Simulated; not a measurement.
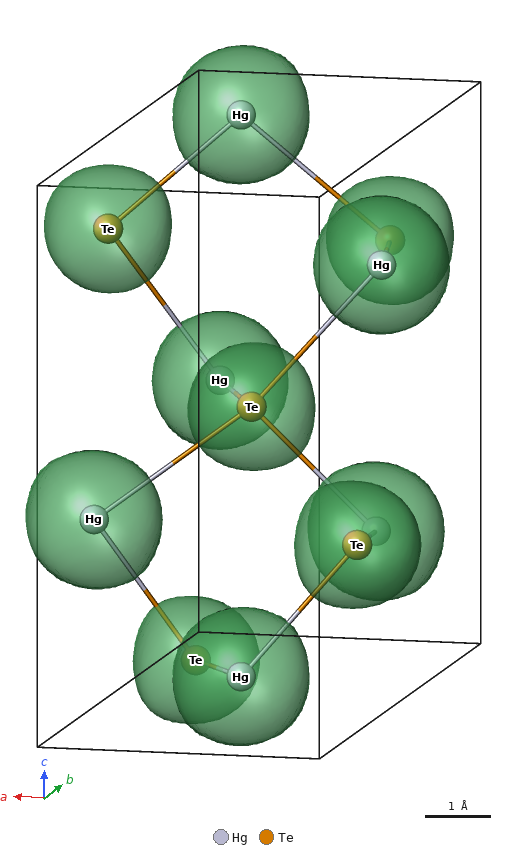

*HgTe. Isosurface of the valence electron density at 0.6 e/Å³ (green), seen at an oblique angle. Sticks mark near contacts.*

Space group P3₂21; a structure from a database of computed crystals, not necessarily the ambient phase.

These are results of DFT PBEsol+D3(BJ), scalar-relativistic, plane waves, PAW, not measurements.

> How is the density connected at this value?

At this value the density breaks into separate islands; it holds about 80 % of the electrons treated as valence (semicore included). It bridges none of the near contacts. It is pinched off along the sampled Hg–Te (2.73 Å) and Hg–Te (3.02 Å) contacts. On the grid the lowest density along these lines, outside the cores, is 0.44 e/Å³ (Hg–Te, 2.73 Å) and 0.26 e/Å³ (Hg–Te, 3.02 Å).

A run of the PBEsol+D3(BJ) cell relaxation behind this (6 atoms in its input) took 4.8 min of wall time on one thread of Arm Neoverse V2, with a peak memory of 0.75 GiB. The host was shared, so the time is rough. The program was a development build.
